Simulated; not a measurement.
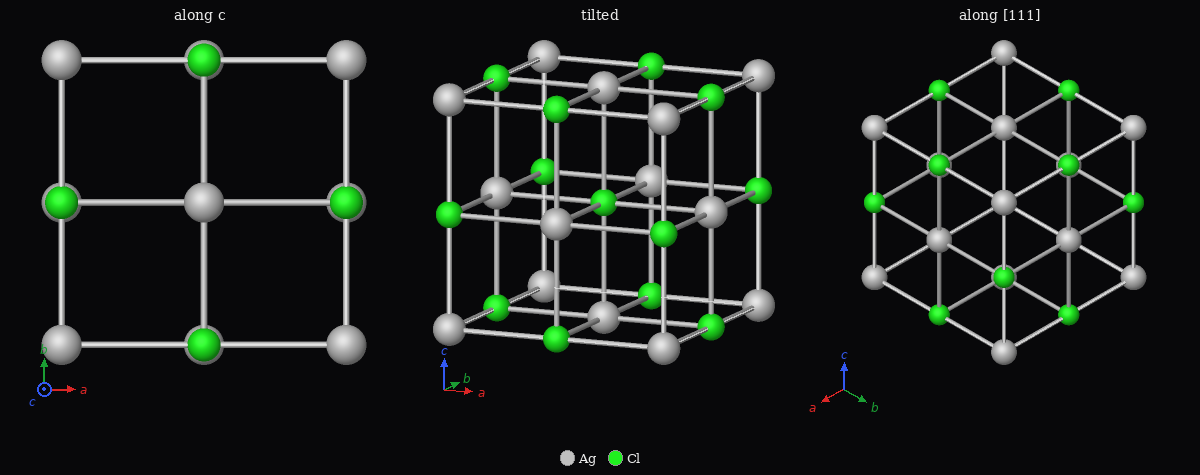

A ball-and-stick rendering, viewed along the c axis, slightly off an axis and along [111]. The box is the conventional unit cell; atoms on or close to its faces, edges and corners are drawn wherever they repeat.

### What ratio of elements does the structure have?

AgCl. The cell holds 4 Ag, 4 Cl, counting shared atoms by their share.

### Give the space group.

Fm-3m (No. 225), with Ag on 4a and Cl on 4b.

### How far does the bonding extend?

The bonds build a three-dimensional framework.

It goes back to a structure based on an entry of the Crystallography Open Database. Earlier steps of the study, as a rule a relaxation of our own, may have changed the cell and positions, so they can lie some per cent off the listed ones. It went into a calculation with the program.

Time and hardware: the PBE single point behind this (2 atoms in its input) took 0.71 s (wall time) on 4 threads of Arm Neoverse V1, with a peak memory of 0.31 GiB. The host was shared with other jobs. The program was a development build.
